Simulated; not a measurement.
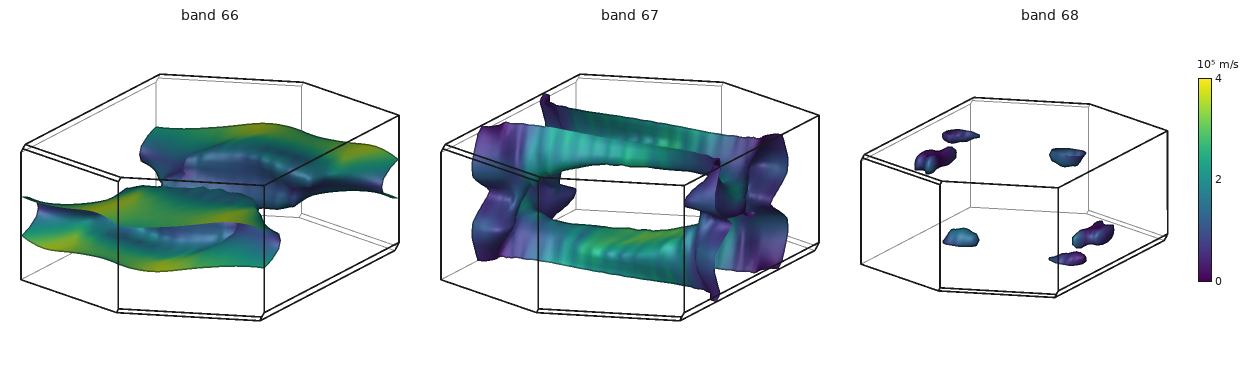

Fermi surface of Ti$_{3}$O$_{5}$ (C2/m), coloured by the Fermi speed.

These are results of an electronic-structure code, DFT PBE, scalar-relativistic, plane waves, PAW; levels and slopes on a dense k mesh at the converged density, not measurements. No spin polarisation. Mesh 16×16×6, interpolated with the band slopes. Cell and positions as given, without relaxation (largest force 0.9 eV/Å).

Question: How fast are the electrons on each sheet?

Answer: Band 66: 1.0 to 3.5 × 10⁵ m/s over most of the sheet, 1.9 × 10⁵ m/s on average over states. Band 67: 0.48 to 3.1 × 10⁵ m/s over most of the sheet, 1.1 × 10⁵ m/s on average over states. Band 68: 0.17 to 1.6 × 10⁵ m/s over most of the sheet, 0.72 × 10⁵ m/s on average over states.

Question: Which of these bands adds most to the density of states at the Fermi level?

Answer: Band 67, with 5.6 of 11 states/eV per cell.

No Hubbard term was used and no spin, so a compound that is really a magnetic or Mott insulator can come out metallic. A magnetic state wasn't tried and may lie lower. Band 68 ends within 0.03 eV of the Fermi level, so pockets and density of states there aren't settled. The mesh is coarse (steps of 0.11 Å⁻¹).

The run behind this (16 atoms in its input) took 93 s of wall time on 4 threads of Intel Xeon Platinum 8488C (Sapphire Rapids), with a peak memory of 2.5 GiB. The command was `dft run input.yaml --threads 4 --pin off --max-ram 9216MiB --backend cpu --events-out ev --progress --plain --runs-dir out`. The host was shared, so the time is rough. The program was a development build.
